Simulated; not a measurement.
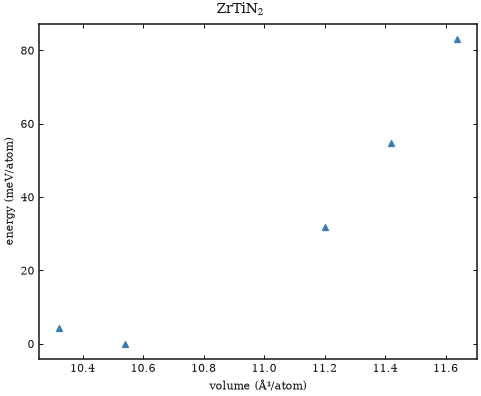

The figure shows the energy against volume for ZrTiN₂, space group R-3m (No. 166).

Cell as given: a = 5.431 Å, b = 5.431 Å, c = 5.431 Å, α = 33.69°, β = 33.69°, γ = 33.69°; 4 atoms.

How it was computed, with an electronic-structure code: all-electron LAPW DFT, no spin polarisation; energies at scaled volumes of the given cell, shape and fractions fixed, counted from the fit's minimum, third-order Birch-Murnaghan fit. Level: PBEsol.

k mesh 10×10×10; occupations Fermi–Dirac; smearing width 0.05 eV; potentials all electron LAPW, scalar relativistic; program settings basis error eV/atom 0.001.

The points at volume 10.76 Å³/atom and 10.98 Å³/atom are left out of the plot. What values does the calculation give there?

| volume (Å³/atom) | energy (meV/atom) |
| --- | --- |
| 10.76 | 3.66 |
| 10.98 | 14.50 |

Limits of the calculation: shape and atomic fractions are frozen while scaling, which makes layered, chain and framework solids too stiff.

Time and hardware: the PBEsol equation of state behind this (4 atoms in its input) needed 3.9 min of wall time on 2 threads of Arm Neoverse V2. The host was shared, and the program was a development build.
